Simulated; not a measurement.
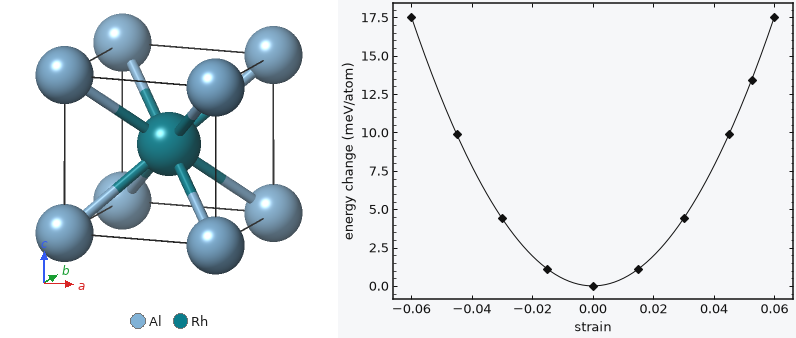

The plot gives the computed energy change against strain for AlRh, space group Pm-3m (No. 221). The cell is drawn beside the plot.

Starting cell:
```yaml
crystal:
  lattice:
    - [2.97732, 0.00000, 0.00000]
    - [0.00000, 2.97732, 0.00000]
    - [0.00000, 0.00000, 2.97732]
  atoms:
    - { symbol: Al, position: [0.00000, 0.00000, 0.00000] }
    - { symbol: Rh, position: [0.50000, 0.50000, 0.50000] }
```

Calculation: homogeneous strain of a crystal along one Voigt pattern with engineering shear, fractional coordinates fixed, by plane-wave density functional theory with PAW datasets, free energies less that of the undisturbed cell, pressure positive in compression; scalar-relativistic. Level: PBEsol, no spin polarisation.

```tsv
setting	value
wave cutoff	420 eV
k mesh	16×16×16
occupations	Gaussian
smearing width	0.15 eV
k shift	(0, 0, 0) (mesh steps)
start	as given
strain pattern	(0, 0, 0, 0, 1, 0) (xx yy zz yz xz xy with engineering shear)
```

The points at strain −0.045, −0.015, 0.03 and 0.06 follow from computed ones by symmetry.

From this curve and the settings, what does the calculation give for the tensile stress summed over the strain pattern and pressure at the same points?

The tensile stress summed over the strain pattern rises from −7.1 GPa at strain −0.0600 to 7.1 GPa at 0.0600, and changes sign near 0.000. The pressure goes from −0.340 GPa at strain −0.0600 to −0.340 GPa at 0.0600, not monotonically, with a low of −1.092 GPa at 0.0000.

```tsv
strain	tensile stress summed over the strain pattern (GPa)	pressure (GPa)
-0.0600	-7.1	-0.340
-0.0450	-5.3	-0.671
-0.0300	-3.6	-0.906
-0.0150	-1.8	-1.045
0.0000	0.0	-1.092
0.0150	1.8	-1.045
0.0300	3.6	-0.906
0.0450	5.3	-0.671
0.0525	6.2	-0.518
0.0600	7.1	-0.340
```

Caveats: reference crystal is not relaxed.

Timing: 6 of the runs behind this (PBEsol single point; inputs of 2 atoms) needed 3.3 to 16 s of wall time each (median 12 s), on one thread (processor not recorded). Launch command: `dft run input.yaml --threads 1 --pin off --max-ram 1228MiB --backend cpu --events-out ev --progress --plain --runs-dir out`. The program was a development build.
